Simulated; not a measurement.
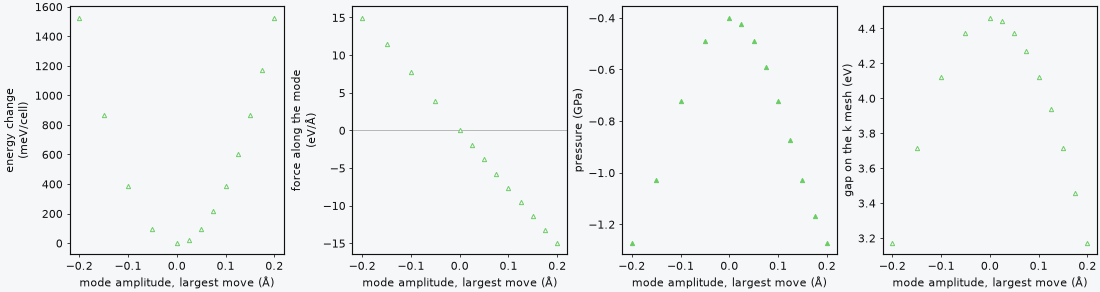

The picture above shows the energy change, force along the mode, pressure and gap on the k mesh against mode amplitude for BN, space group F-43m (No. 216).

Structure:
```xyz
4
Lattice="0.0000 -1.8130 -1.8130 0.0000 1.8130 -1.8130 3.6260 0.0000 0.0000" Properties=species:S:1:pos:R:3 pbc="T T T"
B     1.8130    0.0000   -1.8130
B     0.0000    0.0000    0.0000
N     0.9065    0.9065   -0.9065
N     2.7195   -0.9065   -0.9065
```

Displacement pattern for amplitude 1 (x, y, z for each atom, in the order of the cell):
```csv
atom,x,y,z
B1,0.00,-1.00,0.00
B2,0.00,1.00,0.00
N3,0.00,0.00,-0.89
N4,0.00,0.00,0.89
```

Method: a normal mode of the cell frozen into a crystal at growing amplitude, by plane-wave density functional theory with PAW datasets, free energies less that of the undisturbed cell, pressure positive in compression; scalar-relativistic. Level: PBE, no spin polarisation.

```
       setting                   value
   wave cutoff                  420 eV
        k mesh                 10×10×6
   occupations                Gaussian
smearing width                 0.05 eV
       k shift  (0, 0, 0) (mesh steps)
         start                as given
```

The points at mode amplitude −0.15, −0.05, 0.1 and 0.2 follow from computed ones by symmetry.

Question: Is the given structure stable along this path?

Answer: Yes: the energy rises on both sides of the starting structure, which is therefore a minimum along this path.

Question: How does the force along the mode vary with mode amplitude?

Answer: It falls from 15.0 eV/Å at mode amplitude −0.200 Å to −15.0 eV/Å at 0.200 Å, and changes sign near 0.000 Å.

Question: Read off the course of the pressure.

Answer: It goes from −1.273 GPa at mode amplitude −0.200 Å to −1.273 GPa at 0.200 Å, not monotonically, with a high of −0.399 GPa at 0.000 Å.

Question: How does the gap on the k mesh respond?

Answer: It stays open and runs from 3.171 eV at mode amplitude −0.200 Å to 3.171 eV at 0.200 Å, with its largest value, 4.462 eV, at 0.000 Å.

Keep in mind: reference crystal is not relaxed.

Cost: 9 of the runs behind this (PBE single point; inputs of 4 atoms) took 1 to 2 s of wall time each (median 1.5 s), on 2 threads of Arm Neoverse V2. Launch command: `dft run input.yaml --threads 2 --pin off --max-ram 5120MiB --backend cpu --events-out ev --progress --plain --runs-dir out`. The hosts were shared, so the times are rough. The program was a development build.
